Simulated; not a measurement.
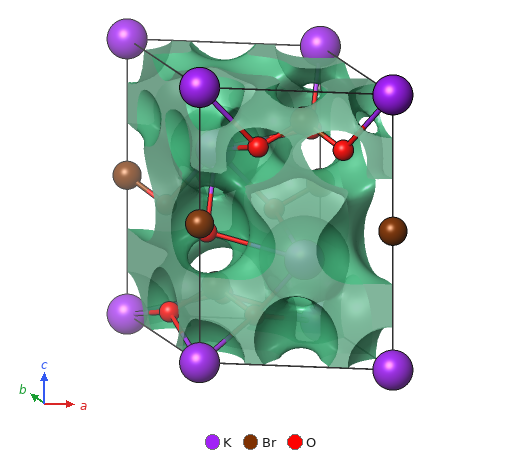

Crystal voids of KBrO₃ in space group R3m: the green surface encloses the regions where the procrystal electron density, the sum of the densities of spherically averaged neutral Hartree-Fock atoms, is below 0.01 e/bohr³ (1×1×1 cells, view slightly off an axis). No self-consistent density enters. Pale faces close the region where the drawn box cuts it. The usual level for crystal voids is 0.002 e/bohr³; this crystal has almost no region below it, so a higher level is used, which marks the interstitial space of lowest density.

The cell is taken from the geometry relaxed with DFT PBE, scalar-relativistic, plane waves, PAW.

```yaml
crystal:
  lattice:
    - [6.05127, 0.00000, 0.00000]
    - [-3.02563, 5.24055, 0.00000]
    - [0.00000, 0.00000, 8.85220]
  atoms:
    - { symbol: K, position: [0.33333, 0.66667, 0.66624] }
    - { symbol: Br, position: [0.33333, 0.66667, 0.17074] }
    - { symbol: O, position: [0.48036, 0.96071, 0.09378] }
    - { symbol: O, position: [0.03929, 0.51964, 0.09378] }
    - { symbol: O, position: [0.48036, 0.51964, 0.09378] }
    - { symbol: K, position: [0.00000, 0.00000, 0.99958] }
    - { symbol: Br, position: [0.00000, 0.00000, 0.50407] }
    - { symbol: O, position: [0.14702, 0.29404, 0.42712] }
    - { symbol: O, position: [0.70596, 0.85298, 0.42712] }
    - { symbol: O, position: [0.14702, 0.85298, 0.42712] }
    - { symbol: K, position: [0.66667, 0.33333, 0.33291] }
    - { symbol: Br, position: [0.66667, 0.33333, 0.83740] }
    - { symbol: O, position: [0.81369, 0.62738, 0.76045] }
    - { symbol: O, position: [0.37262, 0.18631, 0.76045] }
    - { symbol: O, position: [0.81369, 0.18631, 0.76045] }
```

### What share of the cell is void by this measure?

The voids take about 44 % of the cell (120 Å³ of 280.7 Å³) and are bounded by about 240 Å² of surface per cell.

### What shape does the empty space take in three dimensions?

Where they connect, they form a three-dimensional network.

### How low does the density fall, and where?

To about 0.0024 e/bohr³ near 0.22, 0.11, 0.21 (fractional), 2.2 Å from the nearest nucleus.

### At what density do the voids first join through the crystal?

At about 0.0047 e/bohr³, as a two-dimensional network in layers parallel to (001).

Timing: the PBE cell relaxation behind this (5 atoms in its input) took 63 s of wall time on one thread of Intel Xeon Platinum 8259CL (Skylake/Cascade Lake). Command: `dft run input.yaml --threads 1 --pin off --max-ram 2560MiB --backend cpu --events-out ev --progress --plain --runs-dir out`. The host was shared, and the program was a development build.
